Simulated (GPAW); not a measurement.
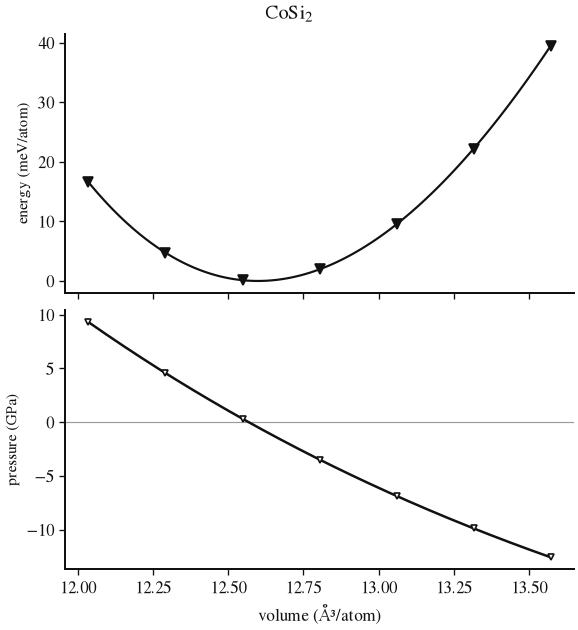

The plot gives the computed energy and pressure against volume for CoSi₂, space group Fm-3m (No. 225).

Cell as given: a = 3.787 Å, b = 3.787 Å, c = 3.787 Å, α = 60.00°, β = 60.00°, γ = 60.00°; 3 atoms.

Method: PAW DFT in plane waves, on a grid or in atomic orbitals, collinear spins; energies at scaled volumes of the given cell, shape and fractions fixed, counted from the fit's minimum, third-order Birch-Murnaghan fit (GPAW 26.7.0). Level: PBEsol, collinear spin.

k mesh 9×9×9; occupations Fermi–Dirac; smearing width 0.05 eV; potentials PAW data sets made by gpaw setup for the functional; wave cutoff 600 eV; program settings basis pw.

Tabulate the plotted points.

```csv
volume (Å³/atom),energy (meV/atom),pressure (GPa)
12.04,16.56,9.32
12.29,4.74,4.57
12.55,0.12,0.32
12.80,1.96,-3.48
13.06,9.51,-6.87
13.32,22.23,-9.89
13.57,39.48,-12.58
```

Run time: a run of the PBEsol equation of state behind this (3 atoms in its input) took 4.1 min of wall time on one thread of AMD EPYC 7R13 (Zen 3). The host was shared, so the time is rough.
